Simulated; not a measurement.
System: ScAl3.

Space group Pm-3m. The cell comes from a database of computed structures, not from a measurement.

```
Sc Al
1.0
     4.08781    0.00000    0.00000
     0.00000    4.08781    0.00000
     0.00000    0.00000    4.08781
Sc Al
1 3
Direct
  0.00000 0.00000 0.00000
  0.50000 0.00000 0.50000
  0.00000 0.50000 0.50000
  0.50000 0.50000 0.00000
```

Theory: DFT PBE, scalar-relativistic, plane waves, PAW.

**Which states lie at the band edges, or at the Fermi level if it is a metal?**

The calculation finds no gap at the Fermi level. The states at the Fermi level: Sc 3d (45 %), Al 3p (40 %) and Al 3s (10 %) by Löwdin projection on a minimal orbital set; in space Al about 65 % and Sc about 35 %.

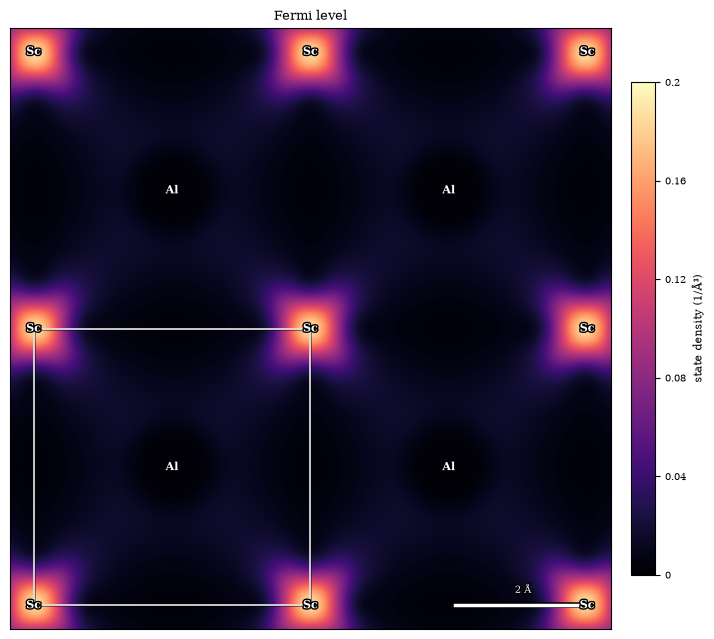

Computed densities of these states (window −0.25 to +0.25 eV about the Fermi level) on the (010) plane of the conventional cell.

The plotted fields are those of the smooth pseudo-waves, so they aren't physical inside the PAW spheres.

Time and hardware: of two timed runs behind this (inputs of 4 atoms), the shorter took 2.5 s of wall time and the longer 14 s, on one thread of Arm Neoverse V2. The hosts were shared with other jobs. The program was a development build.
